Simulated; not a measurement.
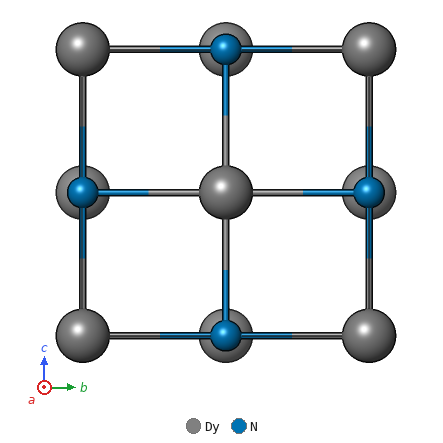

Ball-and-stick drawing of the structure, looking along the a axis. The wireframe shows the conventional unit cell.

The box has a = 4.905 Å, b = 4.905 Å, c = 4.905 Å, α = 90.00°, β = 90.00°, γ = 90.00°.

The composition is DyN.

### What kind of lattice is this?

Face-centred cubic.

### Which atoms are bonded to N?

Each N has six Dy in an octahedral arrangement at about 2.5 Å.

### Describe the bonded network.

The bonds build a three-dimensional framework.

The cell started as a structure as deposited in the Crystallography Open Database. Earlier steps of the study may have refined or changed the cell and positions. The program was used for an electronic-structure calculation on it.

Cost: the run behind this (4 atoms in its input) needed 13 min of wall time on 2 threads of Arm Neoverse V2, with a peak memory of 3.2 GiB. The host was shared, and the program was a development build.
